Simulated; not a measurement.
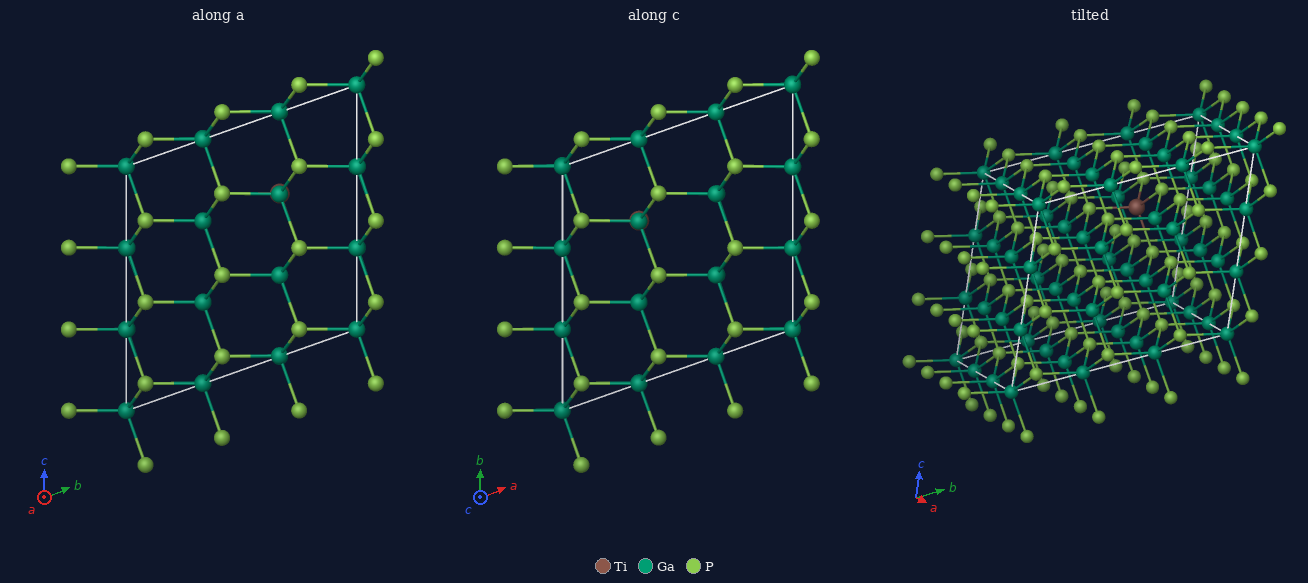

We look at a ball-and-stick model of the crystal along the a axis, along the c axis and slightly off an axis. The lines enclose the simulation cell; boundary atoms appear with their images. A few atoms beyond the faces are included. Cell: a = 11.678 Å, b = 11.678 Å, c = 11.678 Å, α = 60.00°, β = 60.00°, γ = 60.00°.

Explain the picture.

The structure is one of TiGa26P27. The lattice is face-centred cubic and the space group F-43m (No. 216). It has 54 atoms to the cell (1 Ti, 26 Ga, 27 P). The Ti atoms are each bonded to four P in a tetrahedral arrangement at about 2.4 Å. The neighbours of Ga are four P in a tetrahedral arrangement at about 2.4 Å. Coordination numbers (contacts within bonding distance): P 4. The bonds build a three-dimensional framework.

Its origin is a structure listed in the Materials Project, repeated into a supercell with a point defect put in. The atoms were relaxed in a fixed cell with the program, DFT PBE, scalar-relativistic, plane waves, PAW.

Timing: the PBE relaxation behind this (54 atoms in its input) took 53 s of wall time on 8 threads of AMD EPYC 9R45 (Zen 5), with a peak memory of 13 GiB. The host was shared with other jobs. The program was a development build.
